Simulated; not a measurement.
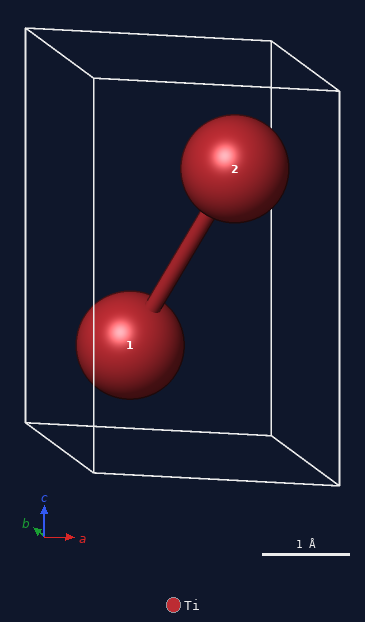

Fig. 1: The input geometry (ball-and-stick view of the cell of the calculation, seen slightly off an axis; atoms are numbered from 1 in the order of the input). An atom can appear more than once, as a periodic image. Near neighbours in the periodic cell (some may lie outside the picture): Ti has 12 Ti at 2.90 to 2.95 Å.

# Run report: Ti, band-structure calculation

System: Ti (2 atoms in the cell).
Method: DFT, LDA, PAW with the program's default frozen-core files, scalar-relativistic, no spin polarisation.

The structure derives from an entry of the Crystallography Open Database. It belongs to a series of runs on one base structure; here: functional lda, PAW files. Figures and captions count atoms from 1; the log counts them from 0 in places.

**The program's output**
```
Engine: dft, x86_64-unknown-linux-gnu
Pseudopotentials: kind: paw
Pseudopotential: Ti, paw, valence charge 12, recommended cutoff 420 eV (normal), Ti.paw
Functional definition: SPW92
  exchange = slater_x
  correlation = pw_c
Crystal: 2 atoms, lattice volume = 35.316 Å³
Basis set: ecut = 420 eV, 687 PW (Γ)
Bands: 16, of which v1, the nominal top of the filled ones, is band 12 counted from 1 (11 counted from 0)
Symmetry: 24 space group operations
Space group: P63/mmc (ITA 194), of the structure as read, at distance tolerance 3.3e-5 Å
k-points: 84 of 1183
Non-local potential: Ti, projectors of the file, l = 0: 3, l = 1: 2, l = 2: 3, l = 3: 1
PAW form: soft (Blöchl's): semilocal exchange-correlation on the pseudo side does not see the compensation charge
PAW frozen core: Ti, regenerated for the run's functional, and the local potential with it (the file was generated under x = pbe(κ = 0.804, μ = 0.2195149727645171), c = pbe(β = 0.06672455060314922))
PAW one-centre angular grid: Ti, 590 points (default); XC on 64 Gauss nodes
Initial density: superposition of atomic densities (neutral atoms: chi_scale 0, normalization atom), corrected by the library's trained network
Initial wavefunctions: pseudopotential atomic-orbital guess
Functional: x = slater, c = lda
SCF iter   1: F=—  HF=-4900.523648 eV  |F-HF|=—  |Δ(HF+E_count)|=         —  Δρ=6.29e-3  dr2=5.82e-3  ethr=1.77e-3  ⟨swp⟩=4.0  Hψ=5498  notcnv=0
preconditioner: auto → none  [metal: Δε(μ)=0.029 eV  Ē_g=2.765 eV  σ=0.080 eV  W_gap=0.09  n_scr=8 (ndim 8)  ℏωp=17.7 eV  f_vac=0.000  D(μ)=2.26/eV (n_scr^D=22)  sad-step TF]
SCF iter   2: F=—  HF=-4900.522284 eV  |F-HF|=—  |Δ(HF+E_count)|=   1.36e-3  Δρ=3.04e-3  dr2=1.24e-3  ethr=2.42e-5  ⟨swp⟩=1.3  Hψ=2163  notcnv=0
SCF iter   3: F=—  HF=-4900.522341 eV  |F-HF|=—  |Δ(HF+E_count)|=   5.63e-5  Δρ=4.71e-4  dr2=3.05e-5  ethr=5.17e-6  ⟨swp⟩=2.3  Hψ=2244  notcnv=0
SCF iter   4: F=—  HF=-4900.522347 eV  |F-HF|=—  |Δ(HF+E_count)|=   6.28e-6  Δρ=6.92e-5  dr2=1.51e-6  ethr=1.27e-7  ⟨swp⟩=2.4  Hψ=1978  notcnv=0
iter 5 did not close the SCF: its close was put off for the readings that it lacked (scf_convergence_deferred on its scf_iter line)
SCF iter   5: F=-4900.522347 eV  HF=-4900.522347 eV  |F-HF|=1.67e-8  |Δ(HF+E_count)|=   4.08e-7  Δρ=7.01e-6  dr2=9.95e-9  ethr=6.29e-9  ⟨swp⟩=3.0  Hψ=2713  notcnv=0
SCF iter   6: F=-4900.522347 eV  HF=-4900.522347 eV  |F-HF|=4.55e-11  |Δ(HF+E_count)|=   1.87e-8  Δρ=8.19e-7  dr2=1.56e-10  ethr=4.15e-11  ⟨swp⟩=3.7  Hψ=6566  notcnv=0
SCF 1 converged in 6 iterations: F = -4900.522347 eV  dr2 = 1.56e-10
  greatest PAW one-centre occupation: 0.999 electrons in one spin orbital (limit 2), on the Ti atom at site 1 (counted from 0), in its partial waves of l = 0
NSCF: frozen V_eff on 41 k-points
SCF converged after 6 iterations
Free energy (F): -4900.522347 eV
Harris-Foulkes:  -4900.522347 eV  (|F-HF|=4.55e-11)
Internal energy: -4900.471683 eV  (E = F + TS)
E sigma→0 (E₀):  -4900.497015 eV
Entropy (-TS):   -0.050664 eV (-25.332 meV/atom)
Fermi energy:    12.792305 eV
--- Per-component energies (eV) ---
  E_band       = -323.240276
  E_kinetic    = 543.254861
  E_local      = -1651.914048  (includes V_loc(G=0)·N_el)
  E_nonlocal   = 24.058798
  E_hartree    = 673.303247
  E_xc         = -192.580271
  E_vxc        = -242.305385  (∫ρ·V_xc dr)
  E_paw        = -1997.725102  (= ΣΔE_a)
  E_vpaw       = -342.940680  (= ΣTr[D̂ρ^β])
  E_aug_tail   = 0.000203  (compensation charges beyond the density's cutoff)
  E_ewald      = -2299.521270
  E_core_change = 0.651901  (= ΣΔE_core)
  E_smearing   = -0.050664  (= −TS)
  E_closure    = 0.000000  (closes the sum)
  Σ components = -4900.522347   (vs F -4900.522347, Δ=0.00e0)
--- Forces (eV/Å), atoms counted from 1 ---
  atom   1  Ti    -0.00000000    -0.00000000     0.00000000
  atom   2  Ti     0.00000000     0.00000000     0.00000000
  max |Σ_I F_I| component: 3.70e-17 eV/Å
--- Stress (GPa, compression-positive) ---
       -9.673340      -0.000000       0.000000
        0.000000      -9.673340       0.000000
        0.000000       0.000000     -10.208096
  P = ⅓ Tr σ = -9.8516 GPa (-98.516 kbar)
--- PAW observables at the nuclei: V_zz in 10²¹ V/m², potentials from the cell's mean, atoms counted from 1 ---
  atom   1  Ti V_zz =    +1.843374   η = 0.0000   by run symmetry: allowed
            electrostatic potential = -2530.717611 V   contact ρ = 56425.932982 e/Å³
  atom   2  Ti V_zz =    +1.843374   η = 0.0000   by run symmetry: allowed
            electrostatic potential = -2530.717611 V   contact ρ = 56425.932982 e/Å³
--- Band table (eV; the first three rows and the last of 84) ---
  k-point 0: bands = ["-43.4591", "-43.3252", "-20.3524", "-19.7279", "-19.7279", "-19.6615", "-19.6301", "-19.6301", "6.7242", "10.1709", "13.5501", "13.5501", "13.6062", "13.6521", "14.0322", "14.0322"]
  k-point 1: bands = ["-43.4525", "-43.3319", "-20.3194", "-19.7231", "-19.7231", "-19.6970", "-19.6350", "-19.6350", "6.8933", "10.0806", "13.3245", "13.4762", "13.4762", "13.5611", "13.9436", "13.9436"]
  k-point 2: bands = ["-43.4341", "-43.3507", "-20.2265", "-19.7959", "-19.7096", "-19.7096", "-19.6486", "-19.6486", "7.3809", "9.7070", "12.8954", "13.3186", "13.3912", "13.3912", "13.7408", "13.7408"]
  k-point 83: bands = ["-43.3140", "-43.3112", "-20.1753", "-20.1691", "-20.0085", "-19.9618", "-19.7671", "-19.7571", "11.3626", "11.4083", "11.8614", "11.9828", "12.5788", "12.6836", "14.2831", "14.6068"]
```

**File rho_z.tsv**
```
# z_ang	rho[e/angstrom^3]
# format = dft-planar-average/11
# lattice	2.949997860	0.000000000	0.000000000
# lattice	-1.474998930	2.554773088	0.000000000
# lattice	0.000000000	0.000000000	4.686000000
# sites	2
# site	22	0.000000000	1.703182059	1.171500000
# site	22	1.474998930	0.851591029	3.514500000
0.000000	1.867193e-1
0.146437	1.947425e-1
0.292875	2.251376e-1
0.439312	3.105123e-1
0.585750	5.021958e-1
0.732187	8.076626e-1
0.878625	1.148333e0
1.025062	1.405367e0
1.171500	1.498516e0
1.317937	1.405367e0
1.464375	1.148333e0
1.610812	8.076626e-1
1.757250	5.021958e-1
1.903687	3.105123e-1
2.050125	2.251376e-1
2.196562	1.947425e-1
2.343000	1.867193e-1
2.489438	1.947425e-1
2.635875	2.251376e-1
2.782312	3.105123e-1
2.928750	5.021958e-1
3.075188	8.076626e-1
3.221625	1.148333e0
3.368062	1.405367e0
3.514500	1.498516e0
3.660938	1.405367e0
3.807375	1.148333e0
3.953812	8.076626e-1
4.100250	5.021958e-1
4.246688	3.105123e-1
4.393125	2.251376e-1
4.539562	1.947425e-1
```

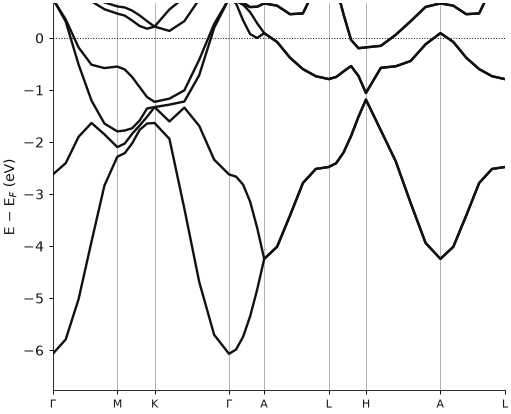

Fig. 2: Band structure along Γ–M–K–Γ–A–L–H–A–L, with energies from the Fermi level. Bands cross the Fermi level: a metal at this level of theory.

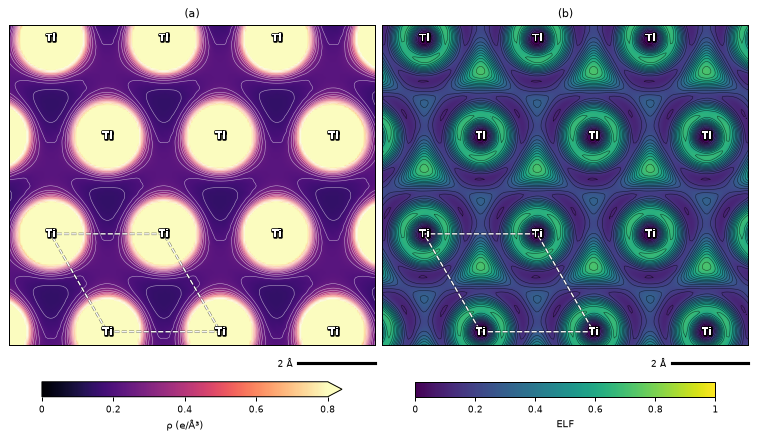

Fig. 3: (a) valence charge density (pseudo); (b) electron localisation function on the (001) plane of the conventional cell. Ti–Ti (2.95 Å): ρ at the midpoint is about 0.18 e/Å³; the ELF is about 0.25 at the midpoint; no localised pair between them. Away from the nuclei the density in this plane falls to 0.14 e/Å³ at its lowest. The strong features right at Ti lie inside the PAW spheres (semicore, d or f shells) and say nothing about bonding. The fields are those of the smooth PAW valence density.

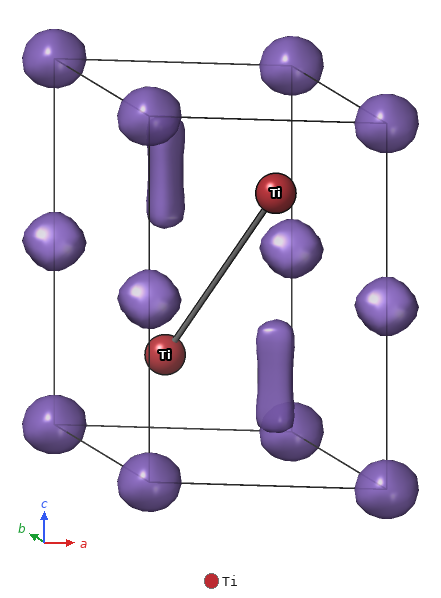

Fig. 4: Isosurface of the electron localisation function at 0.65 (purple), seen slightly off an axis. Core shells and regions of very low density are left out. Sticks mark near contacts. The outline is the cell set on symmetry axes. Along the contacts the grid gives the following. Ti–Ti (2.90 Å): the ELF is about 0.20 at the midpoint; no localised pair between them. Ti–Ti (2.95 Å): the ELF is about 0.25 at the midpoint (no localised pair between them).

The run was set up as follows.

**Input**
```yaml
crystal:
  lattice:
    - [2.9499978604, 0.0, 0.0]
    - [-1.4749989302, 2.5547730882, 0.0]
    - [0.0, 0.0, 4.686]
  atoms:
    - { symbol: Ti, position: [0.3333333333, 0.6666666667, 0.25] }
    - { symbol: Ti, position: [0.6666666667, 0.3333333333, 0.75] }
kpoints:
  mp_grid: { grid: [13, 13, 7] }
  band_path:
    path:
      - [0.0, 0.0, 0.0]
      - [0.5, 0.0, 0.0]
      - [0.3333333333, 0.3333333333, 0.0]
      - [0.0, 0.0, 0.0]
      - [0.0, 0.0, 0.5]
      - [0.5, 0.0, 0.5]
      - [0.3333333333, 0.3333333333, 0.5]
      - [0.0, 0.0, 0.5]
      - [0.5, 0.0, 0.5]
    npoints: 5
scf:
  occupations: { method: fermi_dirac, width: 0.08 }
hamiltonian:
  xc: lda
  pseudopotentials: { kind: paw }
output:
  forces: true
  stress: true
  eigenvalues: true
  efg: { contact_densities: true }
  write_density: true
  write_potential: true
  elf: true
  volumetric_format: npy
```

Launch command:
```bash
dft run input.yaml --threads 1 --pin off --max-ram 2048MiB --backend cpu --events-out ev --progress --plain --runs-dir out
```

**Key numbers**

- outcome: converged
- space group (tolerance 0.01 Å): P6₃/mmc (194)
- electrons treated: 24
- free energy: −4900.5223 eV
- Fermi energy: 12.792 eV
- pressure: −9.85 GPa
- field gradient V_zz (10²¹ V/m²): Ti 1.84, Ti 1.84
- electronic character: metal
- largest force (length of the vector): under 0.001 eV/Å
- hardware: 1 thread of Intel Xeon (Granite Rapids), 32 GiB of memory available, shared host
- wall time: 3 s
- peak memory: 0.39 GiB

**Notes**

The cell is under a tension of 9.9 GPa at this level, so it is not at its volume of zero pressure.
